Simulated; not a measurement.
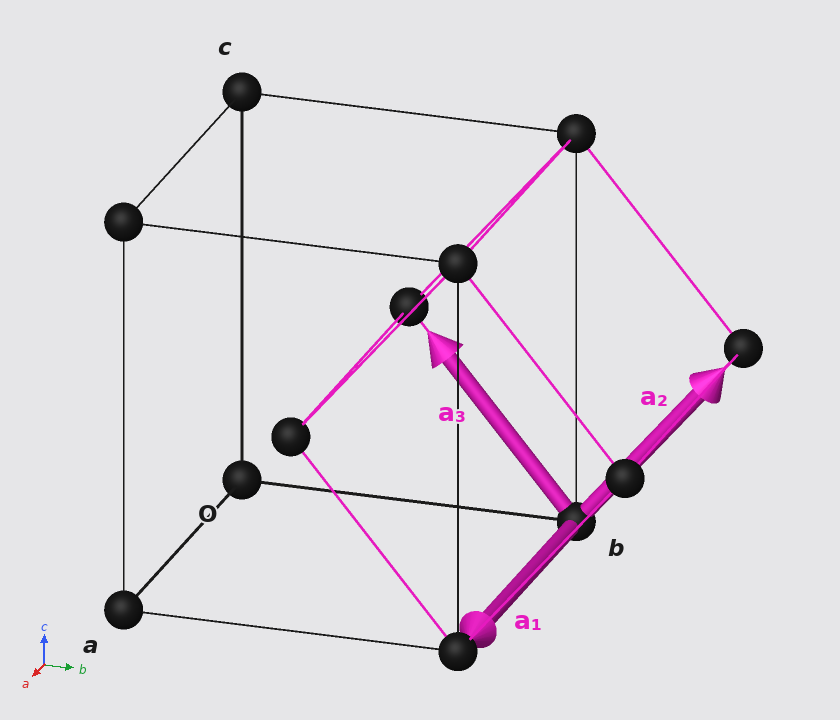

Crystal: TiSi, the input geometry of an electronic-structure calculation (not necessarily at equilibrium). The conventional cell (thin) and a primitive cell (coloured, vectors a₁, a₂, a₃, drawn from the corner at b), with the lattice points alone. Symmetry computed with spglib at a tolerance of 0.002 Å; standard conventional cell.

a = 3.799 Å, b = 3.613 Å, c = 4.279 Å, α = 90.00°, β = 90.00°, γ = 90.00°.

What is the centring, and how are the primitive vectors built?

Answer. A, A-centred orthorhombic, with lattice points at (0, 0, 0), (0, 1/2, 1/2). a₁ = a; a₂ = 1/2 b + 1/2 c; a₃ = −1/2 b + 1/2 c.

Give the primitive cell's size and content.

Answer. Edges 3.799, 2.800, 2.800 Å; angles 80.36°, 90.00°, 90.00°; volume 29.37 Å³, 1/2 of the conventional cell; 2 of its 4 atoms.
